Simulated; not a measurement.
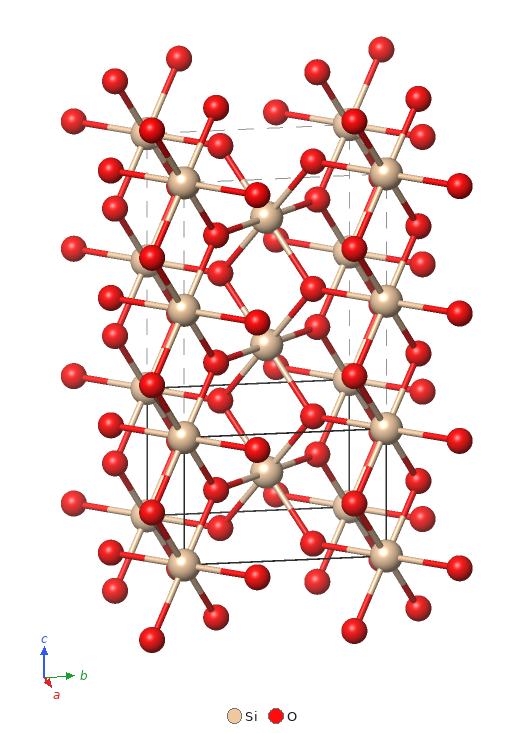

Shown here is a ball-and-stick view of the crystal, taken slightly off an axis. One conventional unit cell is drawn solid; the view covers 1×1×3 cells. Some atoms of the next cells are drawn as well.

Edges and angles: a = 4.194 Å, b = 4.194 Å, c = 2.679 Å, α = 90.00°, β = 90.00°, γ = 90.00°.

The composition is SiO2.

> What is the Hermann-Mauguin symbol of the space group?

P4_2/mnm (No. 136), with Si on 2a and O on 4f.

> Which textbook structure type do you recognise?

Rutile.

> What is O bonded to?

Three Si at about 1.8 Å.

> What does the coordination shell of Si look like?

Each Si has six O in a distorted octahedral arrangement at about 1.8 Å.

> What extended units do the bonds make?

The bonds build a three-dimensional framework.

Provenance: an entry, possibly a prediction, of the Crystallography Open Database, with elements exchanged, so it need not be a known form of the compound. This is the structure after a relaxation with DFT PBEsol, scalar-relativistic, plane waves, PAW.

Run time: the PBEsol cell relaxation behind this (6 atoms in its input) took 21 s of wall time on one thread of Arm Neoverse V2, with a peak memory of 0.33 GiB. The host was shared, so the time is rough. The program was a development build.
